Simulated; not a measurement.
## Single-point calculation of CoSi₂ (part 1 of 2)

The run: single-point calculation of CoSi₂ (slab, 24 atoms in the cell). Method and program: DFT PBE+D3(BJ), scalar-relativistic, plane waves, PAW, no spin polarisation.

The structure derives from an entry of the Crystallography Open Database. It belongs to a series of runs on one base structure; here: the slab at its places in the relaxed adsorbed structure. Figures and captions count atoms from 1; the log counts them from 0 in places.

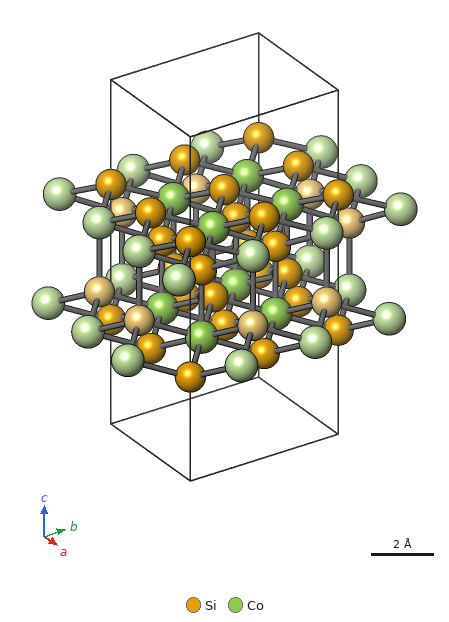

Fig. 1: The structure as given in the input (ball-and-stick view of the cell of the calculation, with the vacuum cut short, seen slightly off an axis; neighbours outside the cell are drawn fainter). Near neighbours in the crystal (not all of them lie inside the picture): Si has 3 Co at 2.27 to 2.30 Å; Co has 7 Si at 2.26 to 2.34 Å; Si has 4 Co at 2.26 to 2.34 Å.

Key numbers

| quantity | value |
| --- | --- |
| outcome | converged |
| electrons treated | 200 |
| free energy | −51191.8534 eV |
| vacuum level above the Fermi level, top face | 5.02 eV |
| vacuum level above the Fermi level, bottom face | 4.93 eV |
| Fermi energy | 0.000 eV |
| gap on the k-point mesh | none (metallic) |
| vacuum level above the Fermi level (upper face) | 5.02 eV |
| largest force (length of the vector) | 0.685 eV/Å |
| hardware | 8 threads of Intel Xeon (Sapphire Rapids), 32 GiB of memory available, shared host |
| wall time | 8.1 s (CPU time 61 s) |
| peak memory | 3.1 GiB |

Remarks

The run has no spin polarisation, so a magnetic state may lie lower.

Input file
```yaml
crystal:
  lattice:
    - [7.5013146836, 0.0, 0.0]
    - [-3.7506573418, 6.4963290778, 0.0]
    - [0.0, 0.0, 22.5935983437]
  atoms:
    - { symbol: Si, position: [0.5, 0.5, 0.354082598] }
    - { symbol: Si, position: [0.5, 0.0, 0.354082598] }
    - { symbol: Si, position: [0.0, 0.5, 0.354082598] }
    - { symbol: Si, position: [0.0, 0.0, 0.354082598] }
    - { symbol: Co, position: [0.3333333333, 0.1666666667, 0.3879682904] }
    - { symbol: Co, position: [0.3333333333, 0.6666666667, 0.3879682904] }
    - { symbol: Co, position: [0.8333333333, 0.1666666667, 0.3879682904] }
    - { symbol: Co, position: [0.8333333333, 0.6666666667, 0.3879682904] }
    - { symbol: Si, position: [0.6666666667, 0.3333333333, 0.4218539829] }
    - { symbol: Si, position: [0.6666666667, 0.8333333333, 0.4218539829] }
    - { symbol: Si, position: [0.1666666667, 0.3333333333, 0.4218539829] }
    - { symbol: Si, position: [0.1666666667, 0.8333333333, 0.4218539829] }
    - { symbol: Si, position: [0.8335495766, 0.6663350833, 0.488306035] }
    - { symbol: Si, position: [0.8327115235, 0.1659522802, 0.4880646395] }
    - { symbol: Si, position: [0.3339814307, 0.6672305445, 0.4880673506] }
    - { symbol: Si, position: [0.3327279557, 0.1672376468, 0.488297908] }
    - { symbol: Co, position: [0.6668761511, 0.3330343678, 0.5249994831] }
    - { symbol: Co, position: [0.6667802103, 0.8331180849, 0.5248786966] }
    - { symbol: Co, position: [0.1657400623, 0.3341924493, 0.5253780595] }
    - { symbol: Co, position: [0.1668743752, 0.8330621311, 0.5249937567] }
    - { symbol: Si, position: [0.0002761904, 0.4997564576, 0.5577239207] }
    - { symbol: Si, position: [0.0004115126, 0.0005676002, 0.5560167858] }
    - { symbol: Si, position: [0.4993607616, 0.499502104, 0.5560190847] }
    - { symbol: Si, position: [0.4998710462, 2.98963e-05, 0.5562419549] }
basis:
  ecutwfc: 420
kpoints:
  mp_grid: { grid: [3, 3, 1] }
hamiltonian:
  xc: pbe
  dispersion: d3bj
scf:
  occupations: { method: gaussian, width: 0.1 }
output:
  forces: true
  eigenvalues: true
  write_density: true
  volumetric_format: npy
efield:
  axis: 3
  dipole_correction: true
  ramp_width: 0.04
```

Launch command:
```bash
dft run input.yaml --threads 8 --pin off --max-ram 20480MiB --backend cpu --events-out ev --progress --plain --runs-dir out
```

The program's output
```
Engine: dft, x86_64-unknown-linux-gnu
Pseudopotentials: kind: paw
Pseudopotential: Si, paw, valence charge 4, recommended cutoff 420 eV (normal), Si.paw
Pseudopotential: Co, paw, valence charge 17, recommended cutoff 420 eV (normal), Co.paw
Functional definition: PBE
  parameter kappa = 0.804
  parameter beta = 0.06672455060314922
  exchange = pbe_x(kappa = kappa, mu = beta*pi^2/3)
  correlation = pbe_c(beta = beta)
Crystal: 24 atoms, lattice volume = 1101.009 Å³
Basis set: ecut = 420 eV, 21639 PW (Γ), exchange–correlation on 108×108×320 points (8 copies of the dense FFT grid, shifted against one another)
Bands: 124, of which v1, the nominal top of the filled ones, is band 100 counted from 1 (99 counted from 0)
Symmetry: 1 space group operations
Space group: P1 (ITA 1), of the structure as read, at distance tolerance 1.0e-4 Å
k-points: 5 of 9 (time reversal used)
Non-local potential: Si, projectors of the file, l = 0: 2, l = 1: 2, l = 2: 2
Non-local potential: Co, projectors of the file, l = 0: 3, l = 1: 2, l = 2: 3, l = 3: 1
PAW form: soft (Blöchl's): semilocal exchange-correlation on the pseudo side does not see the compensation charge
PAW one-centre angular grid: Si, 110 points (default); XC on 64 Gauss nodes
PAW one-centre angular grid: Co, 590 points (default); XC on 64 Gauss nodes
Initial density: superposition of atomic densities (neutral atoms: chi_scale 0, normalization atom), corrected by the library's trained network
Initial wavefunctions: pseudopotential atomic-orbital guess
Functional: x = pbe(κ = 0.804, μ = 0.2195149727645171), c = pbe(β = 0.06672455060314922)
SCF iter   1: F=—  HF=-51191.893094 eV  |F-HF|=—  |Δ(HF+E_count)|=         —  Δρ=6.26e-3  dr2=4.12e-1  ethr=1.77e-3  p=-0.009 e·Å  D=-1.46e-3 V/Å  ΔV_dip=0.03 eV  dr2_dipole=2.28e-3  V_vac-E_F(+/−)=4.85/4.82 eV  ⟨swp⟩=9.6  Hψ=3132  notcnv=0  defer=17
efield: sawtooth ramp at fractional position 0.9359 (placed from the atoms, in the widest stretch of the axis that holds none; the zero of the levels goes with the place), width 0.0400; the density the first Hamiltonian is built on has a dipole p = -0.009 e·Å; the dipole correction subtracts the counter field D = -1.46e-3 V/Å, which shifts the + side's vacuum level by +0.03 eV against the − side's; the planar-averaged density in the ramp window peaks in size at 5.1e-6 e/Å³
preconditioner: auto → LDOS  [insulator: Δε(μ)=0.108 eV  Ē_g=6.266 eV  σ=0.100 eV  W_gap=0.51  n_scr=176 (ndim 8)  ℏωp=13.1 eV  f_vac=0.636  D(μ)=7.96/eV (n_scr^D=38)  ε∞_Penn≈5.3  β→1.0]
SCF iter   2: F=—  HF=-51191.919037 eV  |F-HF|=—  |Δ(HF+E_count)|=   2.59e-2  Δρ=1.07e-2  dr2=9.41e-1  ethr=2.06e-4  p=-0.055 e·Å  D=-8.97e-3 V/Å  ΔV_dip=0.20 eV  dr2_dipole=6.44e-3  V_vac-E_F(+/−)=5.23/5.03 eV  ⟨swp⟩=2.8  Hψ=1485  notcnv=0  defer=78  recentre
SCF iter   3: F=—  HF=-51191.861218 eV  |F-HF|=—  |Δ(HF+E_count)|=   5.78e-2  Δρ=3.54e-3  dr2=1.05e-1  ethr=2.06e-4  p=-0.022 e·Å  D=-3.60e-3 V/Å  ΔV_dip=0.08 eV  dr2_dipole=2.39e-4  V_vac-E_F(+/−)=4.98/4.90 eV  ⟨swp⟩=2.0  Hψ=855  notcnv=0  defer=78
SCF iter   4: F=—  HF=-51191.852609 eV  |F-HF|=—  |Δ(HF+E_count)|=   8.61e-3  Δρ=3.73e-4  dr2=1.11e-3  ethr=5.25e-5  p=-0.024 e·Å  D=-3.90e-3 V/Å  ΔV_dip=0.09 eV  dr2_dipole=1.97e-6  V_vac-E_F(+/−)=5.02/4.93 eV  ⟨swp⟩=2.2  Hψ=795  notcnv=0  defer=78
SCF iter   5: F=—  HF=-51191.853324 eV  |F-HF|=—  |Δ(HF+E_count)|=   7.14e-4  Δρ=1.52e-4  dr2=1.58e-4  ethr=5.55e-7  p=-0.026 e·Å  D=-4.23e-3 V/Å  ΔV_dip=0.10 eV  dr2_dipole=1.70e-7  V_vac-E_F(+/−)=5.03/4.93 eV  ⟨swp⟩=3.4  Hψ=1118  notcnv=0  defer=78
SCF iter   6: F=—  HF=-51191.853652 eV  |F-HF|=—  |Δ(HF+E_count)|=   3.28e-4  Δρ=6.48e-5  dr2=3.56e-5  ethr=7.90e-8  p=-0.025 e·Å  D=-4.18e-3 V/Å  ΔV_dip=0.09 eV  dr2_dipole=2.41e-6  V_vac-E_F(+/−)=5.02/4.93 eV  ⟨swp⟩=2.0  Hψ=755  notcnv=0  defer=78
SCF iter   7: F=—  HF=-51191.853433 eV  |F-HF|=—  |Δ(HF+E_count)|=   2.19e-4  Δρ=5.23e-5  dr2=2.66e-5  ethr=1.78e-8  p=-0.025 e·Å  D=-4.15e-3 V/Å  ΔV_dip=0.09 eV  dr2_dipole=4.53e-7  V_vac-E_F(+/−)=5.02/4.93 eV  ⟨swp⟩=2.0  Hψ=940  notcnv=0  defer=30
SCF iter   8: F=—  HF=-51191.853428 eV  |F-HF|=—  |Δ(HF+E_count)|=   4.80e-6  Δρ=1.65e-5  dr2=2.30e-6  ethr=1.33e-8  p=-0.025 e·Å  D=-4.16e-3 V/Å  ΔV_dip=0.09 eV  dr2_dipole=3.13e-8  V_vac-E_F(+/−)=5.02/4.93 eV  ⟨swp⟩=2.0  Hψ=702  notcnv=0  defer=30
SCF iter   9: F=—  HF=-51191.853432 eV  |F-HF|=—  |Δ(HF+E_count)|=   4.49e-6  Δρ=1.01e-5  dr2=9.32e-7  ethr=1.15e-9  p=-0.025 e·Å  D=-4.15e-3 V/Å  ΔV_dip=0.09 eV  dr2_dipole=4.11e-8  V_vac-E_F(+/−)=5.02/4.93 eV  ⟨swp⟩=2.4  Hψ=877  notcnv=0  defer=30
SCF iter  10: F=—  HF=-51191.853435 eV  |F-HF|=—  |Δ(HF+E_count)|=   2.53e-6  Δρ=4.20e-6  dr2=1.65e-7  ethr=4.66e-10  p=-0.025 e·Å  D=-4.15e-3 V/Å  ΔV_dip=0.09 eV  dr2_dipole=3.73e-9  V_vac-E_F(+/−)=5.02/4.93 eV  ⟨swp⟩=2.6  Hψ=823  notcnv=0  defer=30
SCF iter  11: F=-51191.853435 eV  HF=-51191.853435 eV  |F-HF|=6.03e-8  |Δ(HF+E_count)|=   3.67e-7  Δρ=7.70e-7  dr2=5.90e-9  ethr=5.00e-11  p=-0.025 e·Å  D=-4.15e-3 V/Å  ΔV_dip=0.09 eV  dr2_dipole=5.46e-10  V_vac-E_F(+/−)=5.02/4.93 eV  ⟨swp⟩=19.4  Hψ=3112  notcnv=0
SCF 1 converged in 11 iterations: F = -51191.853435 eV  dr2 = 5.90e-9
  greatest PAW one-centre occupation: 1.000 electrons in one spin orbital (limit 2), on the Co atom at site 4 (counted from 0), in its partial waves of l = 0
```

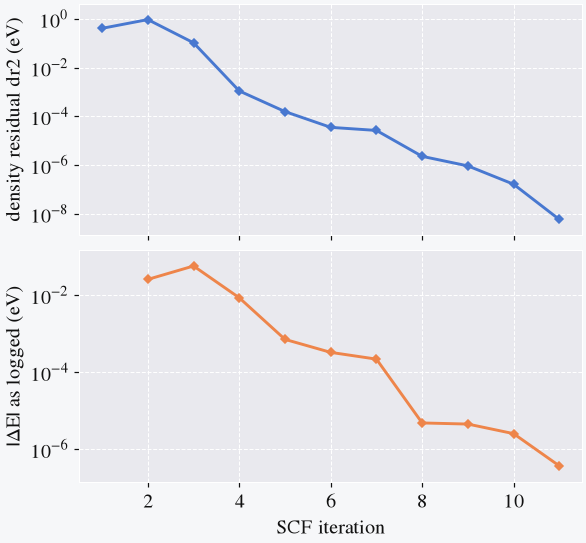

Fig. 2: Convergence of the self-consistent field: density residual dr2 and size of the energy change against the SCF iteration. The residual comes down, with one marked jump up, by a factor of about 2.5, at step 2.

```
SCF converged after 11 iterations
Free energy (F): -51191.853435 eV
Harris-Foulkes:  -51191.853435 eV  (|F-HF|=6.03e-8)
Internal energy: -51191.807213 eV  (E = F + TS)
E sigma→0 (E₀):  -51191.830324 eV
Entropy (-TS):   -0.046222 eV (-1.926 meV/atom)
Fermi energy:    0.000151 eV
Dipole field:    D = -0.004137 V/Å  (p = -0.025171 e·Å, saw-weighted, corrected)
Work function:   Φ+ = 5.0246 eV   Φ− = 4.9311 eV
Levels:          The Fermi level and band energies are counted from a zero that moves with the ramp; work functions are not
--- Per-component energies (eV) ---
  E_band       = -4801.682721
  E_kinetic    = 4346.240220
  E_local      = -188338.566969  (includes V_loc(G=0)·N_el)
  E_nonlocal   = 4026.898450
  E_hartree    = 90776.508341
  E_xc         = -2175.933933
  E_vxc        = -2417.615521  (∫ρ·V_xc dr)
  E_paw        = -20332.441181  (= ΣΔE_a)
  E_vpaw       = -3971.667477  (= ΣTr[D̂ρ^β])
  E_aug_tail   = 0.000837  (compensation charges beyond the density's cutoff)
  E_efield     = 0.000052  (sawtooth field / dipole correction)
  E_vefield    = 0.003411  (∫n·V_field dr)
  E_ewald      = 60512.622396
  E_disp       = -7.135426  (pairwise vdW)
  E_smearing   = -0.046222  (= −TS)
  E_closure    = 0.000000  (closes the sum)
  Σ components = -51191.853435   (vs F -51191.853435, Δ=0.00e0)
--- Forces (eV/Å), atoms counted from 1 ---
  atom   1  Si     0.00268444    -0.00480553     0.30538542
  atom   2  Si    -0.00669099     0.00372798     0.30227923
  atom   3  Si    -0.00080801     0.00051205     0.30228394
  atom   4  Si     0.00554506    -0.00006433     0.30540940
  atom   5  Co    -0.01166176     0.00692657    -0.64779634
  atom   6  Co     0.00251784    -0.00322608    -0.68498776
  atom   7  Co     0.00391074    -0.00087534    -0.68509028
  atom   8  Co     0.00314918    -0.00231155    -0.66137272
  atom   9  Si    -0.00288271    -0.00013675     0.38463969
  atom  10  Si     0.01541695    -0.00952577     0.36357258
  atom  11  Si    -0.01644896     0.00895904     0.40052131
  atom  12  Si    -0.00233703     0.00184682     0.38453692
  atom  13  Si     0.01139902    -0.00477754    -0.01617372
  atom  14  Si     0.01013994     0.05825148     0.03100558
  atom  15  Si    -0.04532680    -0.03779913     0.02995149
  atom  16  Si     0.03539374    -0.02094576     0.00055210
  atom  17  Co    -0.01342713     0.03415477     0.05575957
  atom  18  Co     0.00359659    -0.00037869     0.04781409
  atom  19  Co     0.06648964    -0.03833887    -0.03252108
  atom  20  Co    -0.03573966    -0.00323326     0.05558402
  atom  21  Si    -0.06323967     0.03373702    -0.16677533
  atom  22  Si    -0.00018529    -0.02316778    -0.01835428
  atom  23  Si     0.01996675     0.01184628    -0.01792565
  atom  24  Si     0.01853783    -0.01037540    -0.03833376
  max |Σ_I F_I| component: 3.56e-5 eV/Å
--- Band table (eV; the first three rows and the last of 5) ---
```
